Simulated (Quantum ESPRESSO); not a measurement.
Electronic-structure run of PbO (part 3 of 3)

PbO (P4/nmm, 4 atoms in the cell); Kohn-Sham DFT of a periodic cell, r2SCAN, SG15 PBE 1.2, no spin polarisation (Quantum ESPRESSO 7.5); cutoff 1197.3 eV, 6×6×5 k-mesh, fermi-dirac of 0.05 eV. The structure derives from an entry of the Crystallography Open Database.

Geometry of the input (Å; fractional positions):
```
3.9900  0.0000  0.0000
0.0000  3.9900  0.0000
0.0000  0.0000  5.0100
Pb 0.5000  0.0000  0.7600
Pb 0.0000  0.5000  0.2400
O  0.5000  0.5000  0.0000
O  0.0000  0.0000  0.0000
```

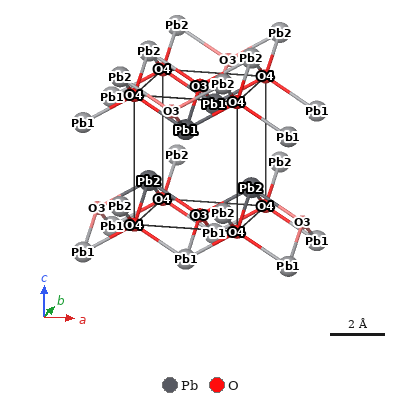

Figure 1. The structure (ball-and-stick view of the cell of the calculation, seen slightly off an axis; neighbours outside the cell are drawn fainter; atoms are numbered from 1 in the order of the input). An atom can appear more than once, as a periodic image.

**The program's output, continued**
```
    -9.9830  -9.6363  -6.6051  -6.5574  -6.5161  -6.5066  -6.4981  -6.4266
    -6.4122  -6.4062  -6.1885  -5.6703   1.1387   1.6374   5.1661   6.1754
     6.3459   6.4452   7.7106   8.3082  12.5144  12.7677  14.5201  14.7298
    16.6622  16.7848  18.7671  18.9692

          k = 0.3537 0.1768 0.1690 (  7499 PWs)   bands (ev):

    -9.9824  -9.6365  -6.5974  -6.5725  -6.5199  -6.5045  -6.4908  -6.4441
    -6.4123  -6.3919  -6.1717  -5.6595   0.9170   1.8584   4.8773   6.1066
     6.3575   6.8566   7.7098   8.2193  12.3068  12.8749  13.8920  15.3864
    16.4743  17.1444  18.8580  19.4923

          k = 0.3537 0.1768 0.3380 (  7516 PWs)   bands (ev):

    -9.9814  -9.6368  -6.6023  -6.5692  -6.5345  -6.5056  -6.4757  -6.4490
    -6.4184  -6.3877  -6.1428  -5.6427   0.6788   2.1129   4.5466   6.0052
     6.3535   7.4111   7.7180   8.0567  11.9470  13.0674  13.6460  15.8040
    16.2401  17.0385  19.9167  20.2148

          k = 0.3537 0.1768-0.3380 (  7516 PWs)   bands (ev):

    -9.9814  -9.6368  -6.6023  -6.5692  -6.5345  -6.5056  -6.4757  -6.4490
    -6.4184  -6.3877  -6.1428  -5.6427   0.6788   2.1129   4.5466   6.0052
     6.3535   7.4111   7.7180   8.0567  11.9470  13.0674  13.6460  15.8040
    16.2401  17.0385  19.9167  20.2148

          k = 0.3537 0.1768-0.1690 (  7499 PWs)   bands (ev):

    -9.9824  -9.6365  -6.5974  -6.5725  -6.5199  -6.5045  -6.4908  -6.4441
    -6.4123  -6.3919  -6.1717  -5.6595   0.9170   1.8584   4.8773   6.1066
     6.3575   6.8566   7.7098   8.2193  12.3068  12.8749  13.8920  15.3864
    16.4743  17.1444  18.8580  19.4923

          k = 0.3537 0.3537 0.0000 (  7506 PWs)   bands (ev):

    -9.8770  -9.6788  -6.5505  -6.5458  -6.5317  -6.4697  -6.4462  -6.4151
    -6.4084  -6.3789  -6.1049  -5.7507   0.8248   1.1997   5.2850   6.0825
     6.4982   7.0308   7.9404   8.0752  11.6712  11.8653  14.3597  14.8862
    17.0989  17.4694  17.8829  18.5904

          k = 0.3537 0.3537 0.1690 (  7496 PWs)   bands (ev):

    -9.8776  -9.6792  -6.5516  -6.5422  -6.5229  -6.4718  -6.4621  -6.4306
    -6.4051  -6.4031  -6.0601  -5.7249   0.7548   1.2974   4.9036   5.9250
     6.8548   7.1136   7.7812   8.0751  11.9383  12.0417  14.0588  15.0869
    16.5161  17.4709  18.3267  19.1053

          k = 0.3537 0.3537 0.3380 (  7486 PWs)   bands (ev):

    -9.8787  -9.6799  -6.5750  -6.5186  -6.5003  -6.4809  -6.4585  -6.4542
    -6.4487  -6.4092  -5.9978  -5.6862   0.6677   1.4351   4.5003   5.7188
     7.0650   7.2041   7.6562   8.0752  12.3187  12.8552  13.5853  15.1243
    15.4334  16.9702  19.9030  20.5979

          k = 0.3537 0.3537-0.3380 (  7486 PWs)   bands (ev):

    -9.8787  -9.6799  -6.5750  -6.5186  -6.5003  -6.4809  -6.4585  -6.4542
    -6.4487  -6.4092  -5.9978  -5.6862   0.6677   1.4351   4.5003   5.7188
     7.0650   7.2041   7.6562   8.0752  12.3187  12.8552  13.5853  15.1243
    15.4334  16.9702  19.9030  20.5979

          k = 0.3537 0.3537-0.1690 (  7496 PWs)   bands (ev):

    -9.8776  -9.6792  -6.5516  -6.5422  -6.5229  -6.4718  -6.4621  -6.4306
    -6.4051  -6.4031  -6.0601  -5.7249   0.7548   1.2974   4.9036   5.9250
     6.8548   7.1136   7.7812   8.0751  11.9383  12.0417  14.0588  15.0869
    16.5161  17.4709  18.3268  19.1053

          k = 0.3537-0.5305 0.0000 (  7508 PWs)   bands (ev):

    -9.7631  -9.7627  -6.5460  -6.5460  -6.4844  -6.4842  -6.4082  -6.4080
    -6.3885  -6.3884  -5.9248  -5.9247   0.8164   0.8164   5.6716   5.6728
     7.1222   7.1223   7.8760   7.8761  11.2811  11.2812  14.7320  14.7322
    17.4174  17.4178  18.1642  18.1643

          k = 0.3537-0.5305 0.1690 (  7510 PWs)   bands (ev):

    -9.7640  -9.7637  -6.5414  -6.5413  -6.4805  -6.4803  -6.4343  -6.4342
    -6.3977  -6.3975  -5.8830  -5.8828   0.8348   0.8348   5.4097   5.4107
     7.2002   7.2005   7.8578   7.8579  11.6395  11.6397  14.6868  14.6871
    16.8464  16.8466  18.7511  18.7512

          k = 0.3537-0.5305 0.3380 (  7496 PWs)   bands (ev):

    -9.7656  -9.7652  -6.5428  -6.5428  -6.4717  -6.4712  -6.4528  -6.4527
    -6.4218  -6.4215  -5.8231  -5.8229   0.8655   0.8655   5.0820   5.0829
     7.1822   7.1826   7.8585   7.8585  12.6374  12.6378  14.1237  14.1240
    16.0695  16.0695  20.2295  20.2296

          k = 0.3537-0.5305-0.3380 (  7496 PWs)   bands (ev):

    -9.7656  -9.7652  -6.5428  -6.5428  -6.4717  -6.4712  -6.4528  -6.4527
    -6.4218  -6.4215  -5.8231  -5.8229   0.8655   0.8655   5.0820   5.0829
     7.1822   7.1826   7.8585   7.8585  12.6374  12.6378  14.1237  14.1240
    16.0695  16.0695  20.2295  20.2296

          k = 0.3537-0.5305-0.1690 (  7510 PWs)   bands (ev):

    -9.7640  -9.7637  -6.5414  -6.5413  -6.4805  -6.4803  -6.4343  -6.4342
    -6.3977  -6.3975  -5.8830  -5.8828   0.8348   0.8348   5.4097   5.4107
     7.2002   7.2005   7.8578   7.8579  11.6395  11.6397  14.6868  14.6871
    16.8464  16.8466  18.7511  18.7512

          k = 0.3537-0.3537 0.0000 (  7506 PWs)   bands (ev):

    -9.8770  -9.6788  -6.5505  -6.5458  -6.5317  -6.4697  -6.4462  -6.4151
    -6.4084  -6.3789  -6.1049  -5.7507   0.8248   1.1997   5.2850   6.0825
     6.4982   7.0308   7.9404   8.0752  11.6712  11.8653  14.3597  14.8862
    17.0989  17.4694  17.8829  18.5904

          k = 0.3537-0.3537 0.1690 (  7496 PWs)   bands (ev):

    -9.8776  -9.6792  -6.5516  -6.5422  -6.5229  -6.4718  -6.4621  -6.4306
    -6.4051  -6.4031  -6.0601  -5.7249   0.7548   1.2974   4.9036   5.9250
     6.8548   7.1136   7.7812   8.0751  11.9383  12.0417  14.0588  15.0869
    16.5161  17.4709  18.3268  19.1053

          k = 0.3537-0.3537 0.3380 (  7486 PWs)   bands (ev):

    -9.8787  -9.6799  -6.5750  -6.5186  -6.5003  -6.4809  -6.4585  -6.4542
    -6.4487  -6.4092  -5.9978  -5.6862   0.6677   1.4351   4.5003   5.7188
     7.0650   7.2041   7.6562   8.0752  12.3187  12.8552  13.5853  15.1243
    15.4334  16.9702  19.9030  20.5979

          k = 0.3537-0.3537-0.3380 (  7486 PWs)   bands (ev):

    -9.8787  -9.6799  -6.5750  -6.5186  -6.5003  -6.4809  -6.4585  -6.4542
    -6.4487  -6.4092  -5.9978  -5.6862   0.6677   1.4351   4.5003   5.7188
     7.0650   7.2041   7.6562   8.0752  12.3187  12.8552  13.5853  15.1243
    15.4334  16.9702  19.9030  20.5979

          k = 0.3537-0.3537-0.1690 (  7496 PWs)   bands (ev):

    -9.8776  -9.6792  -6.5516  -6.5422  -6.5229  -6.4718  -6.4621  -6.4306
    -6.4051  -6.4031  -6.0601  -5.7249   0.7548   1.2974   4.9036   5.9250
     6.8548   7.1136   7.7812   8.0751  11.9383  12.0417  14.0588  15.0869
    16.5161  17.4709  18.3267  19.1053

          k = 0.3537-0.1768 0.0000 (  7507 PWs)   bands (ev):

    -9.9830  -9.6363  -6.6051  -6.5574  -6.5161  -6.5066  -6.4981  -6.4266
    -6.4122  -6.4062  -6.1885  -5.6703   1.1387   1.6374   5.1661   6.1754
     6.3459   6.4452   7.7106   8.3082  12.5144  12.7677  14.5201  14.7298
    16.6622  16.7848  18.7671  18.9692

          k = 0.3537-0.1768 0.1690 (  7499 PWs)   bands (ev):

    -9.9824  -9.6365  -6.5974  -6.5725  -6.5199  -6.5045  -6.4908  -6.4441
    -6.4123  -6.3919  -6.1717  -5.6595   0.9170   1.8584   4.8773   6.1066
     6.3575   6.8566   7.7098   8.2193  12.3068  12.8749  13.8920  15.3864
    16.4743  17.1444  18.8580  19.4923

          k = 0.3537-0.1768 0.3380 (  7516 PWs)   bands (ev):

    -9.9814  -9.6368  -6.6023  -6.5692  -6.5345  -6.5056  -6.4757  -6.4490
    -6.4184  -6.3877  -6.1428  -5.6427   0.6788   2.1129   4.5466   6.0052
     6.3535   7.4111   7.7180   8.0567  11.9470  13.0674  13.6460  15.8040
    16.2401  17.0385  19.9167  20.2148

          k = 0.3537-0.1768-0.3380 (  7516 PWs)   bands (ev):

    -9.9814  -9.6368  -6.6023  -6.5692  -6.5345  -6.5056  -6.4757  -6.4490
    -6.4184  -6.3877  -6.1428  -5.6427   0.6788   2.1129   4.5466   6.0052
     6.3535   7.4111   7.7180   8.0567  11.9470  13.0674  13.6460  15.8040
    16.2401  17.0385  19.9167  20.2148

          k = 0.3537-0.1768-0.1690 (  7499 PWs)   bands (ev):

    -9.9824  -9.6365  -6.5974  -6.5725  -6.5199  -6.5045  -6.4908  -6.4441
    -6.4123  -6.3919  -6.1717  -5.6595   0.9170   1.8584   4.8773   6.1066
     6.3575   6.8566   7.7098   8.2193  12.3068  12.8749  13.8920  15.3864
    16.4743  17.1444  18.8580  19.4923

          k =-0.5305 0.0000 0.0000 (  7482 PWs)   bands (ev):

    -9.8102  -9.8098  -6.5512  -6.5507  -6.5480  -6.5478  -6.4509  -6.4505
    -6.4317  -6.4317  -5.9371  -5.9370   1.4804   1.4804   5.9982   5.9994
     6.2123   6.2125   7.4241   7.4244  12.7060  12.7066  16.0401  16.0403
    16.0667  16.0670  18.8635  18.8637

          k =-0.5305 0.0000 0.1690 (  7518 PWs)   bands (ev):

    -9.8116  -9.8113  -6.5754  -6.5753  -6.5483  -6.5478  -6.4404  -6.4399
    -6.4040  -6.4040  -5.9364  -5.9363   1.4468   1.4469   5.7936   5.7945
     6.2243   6.2244   7.6795   7.6801  12.6127  12.6133  15.9122  15.9124
    16.1947  16.1950  19.2608  19.2611

          k =-0.5305 0.0000 0.3380 (  7508 PWs)   bands (ev):

    -9.8140  -9.8136  -6.6068  -6.6067  -6.5435  -6.5430  -6.4232  -6.4227
    -6.3722  -6.3722  -5.9350  -5.9349   1.3919   1.3920   5.5553   5.5559
     6.2437   6.2439   7.9949   7.9959  12.4713  12.4718  15.7194  15.7196
    16.6101  16.6105  19.2982  19.2985

          k =-0.5305 0.1768 0.0000 (  7486 PWs)   bands (ev):

    -9.7938  -9.7934  -6.5506  -6.5502  -6.5278  -6.5277  -6.4395  -6.4393
    -6.4173  -6.4172  -5.9313  -5.9312   1.2624   1.2624   5.7116   5.7125
     6.6720   6.6722   7.5565   7.5567  12.3658  12.3661  15.0401  15.0403
    16.8441  16.8444  18.7046  18.7047

          k =-0.5305 0.1768 0.1690 (  7504 PWs)   bands (ev):

    -9.7951  -9.7947  -6.5688  -6.5686  -6.5188  -6.5185  -6.4500  -6.4497
    -6.3972  -6.3971  -5.9170  -5.9169   1.2528   1.2528   5.4255   5.4262
     6.8621   6.8623   7.6433   7.6438  12.4202  12.4205  14.8748  14.8750
    16.9219  16.9221  19.0822  19.0822

          k =-0.5305 0.1768 0.3380 (  7504 PWs)   bands (ev):

    -9.7972  -9.7968  -6.5894  -6.5893  -6.5219  -6.5214  -6.4308  -6.4303
    -6.3921  -6.3921  -5.8937  -5.8935   1.2360   1.2361   5.1154   5.1160
     6.9980   6.9980   7.7824   7.7833  12.5953  12.5957  14.6766  14.6768
    16.7150  16.7151  20.1360  20.1360

          k =-0.5305 0.1768-0.3380 (  7504 PWs)   bands (ev):

    -9.7972  -9.7968  -6.5894  -6.5893  -6.5219  -6.5214  -6.4308  -6.4303
    -6.3921  -6.3921  -5.8937  -5.8935   1.2360   1.2361   5.1154   5.1160
     6.9980   6.9980   7.7824   7.7833  12.5953  12.5957  14.6766  14.6768
    16.7150  16.7151  20.1360  20.1360

          k =-0.5305 0.1768-0.1690 (  7504 PWs)   bands (ev):

    -9.7951  -9.7947  -6.5688  -6.5686  -6.5188  -6.5185  -6.4500  -6.4497
    -6.3972  -6.3971  -5.9170  -5.9169   1.2528   1.2528   5.4255   5.4262
     6.8621   6.8623   7.6433   7.6438  12.4202  12.4205  14.8748  14.8750
    16.9219  16.9221  19.0822  19.0822

          k =-0.5305 0.3537 0.0000 (  7508 PWs)   bands (ev):

    -9.7631  -9.7627  -6.5460  -6.5460  -6.4844  -6.4842  -6.4082  -6.4080
    -6.3885  -6.3884  -5.9248  -5.9247   0.8164   0.8164   5.6716   5.6728
     7.1222   7.1223   7.8760   7.8761  11.2811  11.2812  14.7320  14.7322
    17.4174  17.4178  18.1642  18.1643

          k =-0.5305 0.3537 0.1690 (  7510 PWs)   bands (ev):

    -9.7640  -9.7637  -6.5414  -6.5413  -6.4805  -6.4803  -6.4343  -6.4342
    -6.3977  -6.3975  -5.8830  -5.8828   0.8348   0.8348   5.4097   5.4107
     7.2002   7.2005   7.8578   7.8579  11.6395  11.6397  14.6868  14.6871
    16.8464  16.8466  18.7511  18.7512

          k =-0.5305 0.3537 0.3380 (  7496 PWs)   bands (ev):

    -9.7656  -9.7652  -6.5428  -6.5428  -6.4717  -6.4712  -6.4528  -6.4527
    -6.4218  -6.4215  -5.8231  -5.8229   0.8655   0.8655   5.0820   5.0829
     7.1822   7.1826   7.8585   7.8585  12.6374  12.6378  14.1237  14.1240
    16.0695  16.0695  20.2295  20.2296

          k =-0.5305 0.3537-0.3380 (  7496 PWs)   bands (ev):

    -9.7656  -9.7652  -6.5428  -6.5428  -6.4717  -6.4712  -6.4528  -6.4527
    -6.4218  -6.4215  -5.8231  -5.8229   0.8655   0.8655   5.0820   5.0829
     7.1822   7.1826   7.8585   7.8585  12.6374  12.6378  14.1237  14.1240
    16.0695  16.0695  20.2295  20.2296

          k =-0.5305 0.3537-0.1690 (  7510 PWs)   bands (ev):

    -9.7640  -9.7637  -6.5414  -6.5413  -6.4805  -6.4803  -6.4343  -6.4342
    -6.3977  -6.3975  -5.8830  -5.8828   0.8348   0.8348   5.4097   5.4107
     7.2002   7.2005   7.8578   7.8579  11.6395  11.6397  14.6868  14.6871
    16.8464  16.8466  18.7511  18.7512

          k =-0.5305-0.5305 0.0000 (  7536 PWs)   bands (ev):

    -9.7488  -9.7484  -6.5578  -6.5578  -6.4366  -6.4366  -6.3982  -6.3982
    -6.3704  -6.3702  -5.9262  -5.9260   0.5914   0.5914   5.7317   5.7331
     7.2464   7.2464   8.1899   8.1899  10.5771  10.5771  14.7149  14.7149
    17.3441  17.3448  18.4678  18.4678

          k =-0.5305-0.5305 0.1690 (  7484 PWs)   bands (ev):

    -9.7495  -9.7492  -6.5428  -6.5428  -6.4365  -6.4365  -6.4165  -6.4163
    -6.4088  -6.4088  -5.8692  -5.8691   0.6173   0.6173   5.5547   5.5560
     7.0466   7.0466   8.1889   8.1889  11.1464  11.1465  14.9073  14.9073
    16.4036  16.4041  18.9932  18.9932

          k =-0.5305-0.5305 0.3380 (  7468 PWs)   bands (ev):

    -9.7508  -9.7504  -6.5102  -6.5102  -6.4754  -6.4752  -6.4364  -6.4364
    -6.4341  -6.4341  -5.7927  -5.7925   0.6608   0.6608   5.3054   5.3067
     6.7459   6.7459   8.1873   8.1873  12.4791  12.4796  14.6838  14.6839
    15.1469  15.1469  20.3114  20.3114

     the Fermi energy is     9.7985 ev

!    total energy              =    -288.43766114 Ry
     estimated scf accuracy    <          2.5E-09 Ry
     smearing contrib. (-TS)   =      -0.00000000 Ry
     internal energy E=F+TS    =    -288.43766114 Ry

     The total energy is F=E-TS. E is the sum of the following terms:
     one-electron contribution =     -90.95626272 Ry
     hartree contribution      =      70.59312520 Ry
     xc contribution           =     -40.93652040 Ry
     ewald contribution        =    -227.13800322 Ry

     convergence has been achieved in  13 iterations

     Forces acting on atoms (cartesian axes, Ry/au):

     atom    1 type  1   force =    -0.00000013    0.00000002    0.01618868
     atom    2 type  1   force =     0.00000007    0.00000002   -0.01618817
     atom    3 type  2   force =     0.00000007   -0.00000004   -0.00000017
     atom    4 type  2   force =    -0.00000001    0.00000001   -0.00000034

     Total force =     0.022894     Total SCF correction =     0.000013

     Computing stress (Cartesian axis) and pressure

          total   stress  (Ry/bohr**3)                   (kbar)     P=       -5.49
  -0.00001991   0.00000000  -0.00000000           -2.93        0.00       -0.00
   0.00000000  -0.00001991   0.00000000            0.00       -2.93        0.00
  -0.00000000   0.00000000  -0.00007218           -0.00        0.00      -10.62

=------------------------------------------------------------------------------=
   JOB DONE.
=------------------------------------------------------------------------------=
```

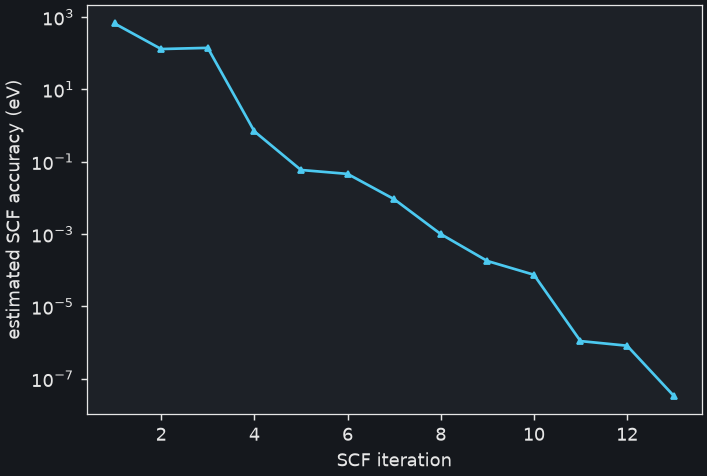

Figure 2. Convergence of the self-consistent field: estimated SCF accuracy against the iteration. The field takes 13 iterations in all.

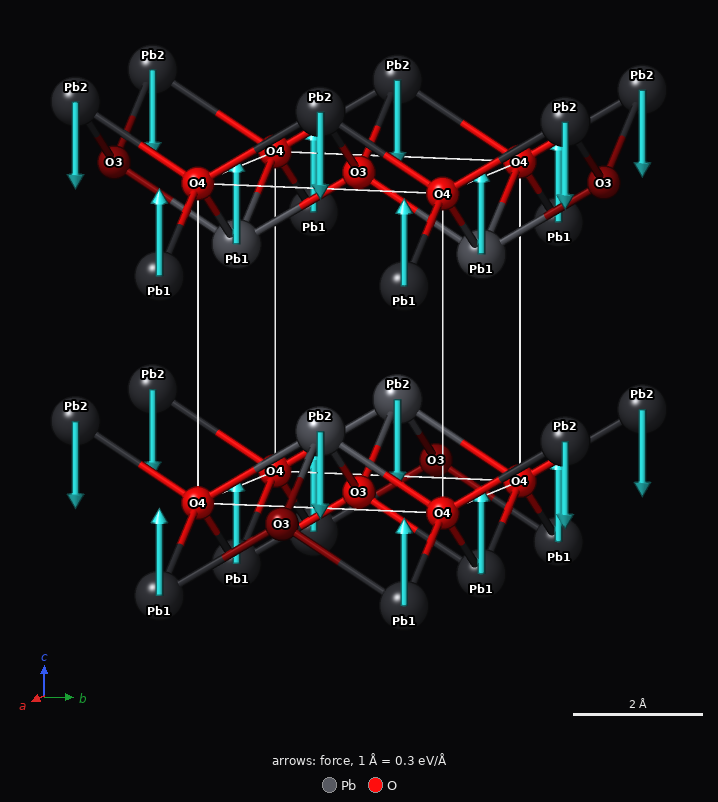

Figure 3. Forces on the atoms as teal arrows (ball-and-stick view of the cell of the calculation, seen slightly off an axis; neighbours outside the cell are drawn fainter; atoms are numbered from 1 in the order of the input). The largest act on Pb1, Pb2 (0.42 eV/Å). The geometry is not a stationary point of this energy.

**Summary**

- outcome: converged
- space group (tolerance 0.01 Å): P4/nmm (129)
- electrons treated: 40
- free energy: −3924.3943 eV
- Fermi energy: 9.799 eV
- gap on the k-point mesh: 1.58 eV
- gap on the band path: 1.58 eV
- pressure: −0.55 GPa
- largest force (length of the vector): 0.416 eV/Å
- hardware: 4 threads of Intel Xeon @ 2.90GHz (Ice Lake), 16 GiB of memory available, shared host
- wall time: 5.5 min (CPU time 22 min)
- peak memory: 0.64 GiB

Further notes kept with the run: potentials made for another functional. Points of doubt noted for this run: potentials made for another functional. Spin–orbit coupling is left out, which matters for Pb.
